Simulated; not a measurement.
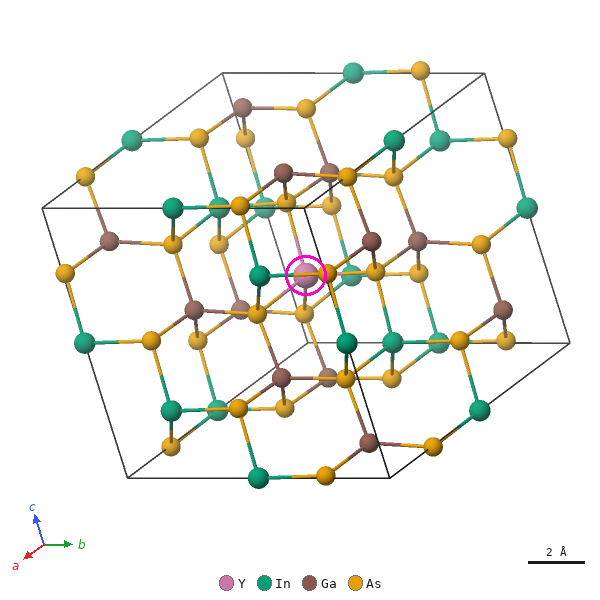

The figure gives a ball-and-stick picture of the atoms, viewed from a general direction. The supercell is outlined; an atom on or near a face, edge or corner is repeated at each equivalent position. The host is InGaAs$_{2}$, in a cell of 32 sites, and the cell is neutral. A ring marks the defect's site.

**Spot the defect.**

Yttrium on an indium site (a substitutional impurity). It is bonded to four As in a distorted tetrahedral arrangement at about 2.8 Å.

The atoms were relaxed in the host's cell with the program, DFT PBE, scalar-relativistic, plane waves, PAW.

The PBE relaxation behind this (32 atoms in its input) needed 3 min on 4 threads of Intel Xeon Platinum 8488C (Sapphire Rapids), with a peak memory of 4.6 GiB. The machine was shared with other jobs. The program was a development build.
